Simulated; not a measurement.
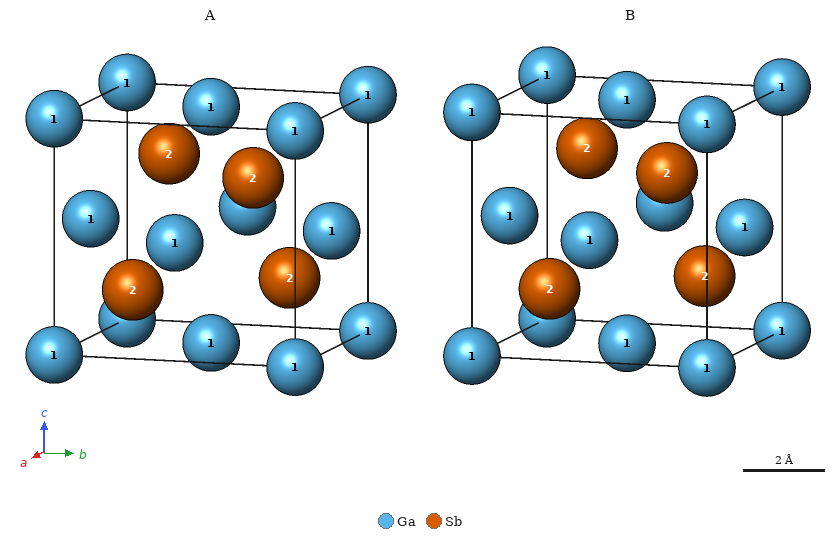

Two geometries of a crystal of GaSb (built on the measured structure type) at its r2SCAN-relaxed geometry: one is the relaxed structure, the other was perturbed away from it. A spheres-only model of the conventional cell (4 times the calculation's cell), seen slightly off an axis. Lengths and directions refer to the drawn axes.

Theory: DFT, r2SCAN, plane waves, PAW. (plane-wave cutoff 500 eV; k-point mesh 8 × 8 × 8; occupations fermi dirac; smearing width 0.02 eV; no spin polarisation)

Question: Which one is perturbed?

Answer: Structure A is the perturbed one. The cell is strained by +2.5 % along b and −3.0 % across it (volume −3.6 %). The atoms and the free axis were relaxed with r2SCAN under that strain, and this is a single point on that geometry. It costs 16.4 meV per atom. The pressure goes from 0.0 to 2.1 GPa. The principal stresses (compression positive) are 0.0 GPa along b and 3.1 GPa across it. All forces vanish by symmetry. Some distances before and after: Ga–Sb 2.655 → 2.625 Å. The space group (tolerance 0.01 Å) goes from F-43m (No. 216) to I-4m2 (No. 119).

Timing: of two timed runs behind this (r2SCAN single point; inputs of 2 atoms), the shorter needed 2.8 s of wall time and the longer 5 s, on 4 threads of Arm Neoverse V1. Launch command: `dft run input.yaml --threads 4 --pin off --max-ram 4608MiB --backend cpu --events-out ev --progress --plain --runs-dir out`. The hosts were shared with other jobs. The program was a development build.
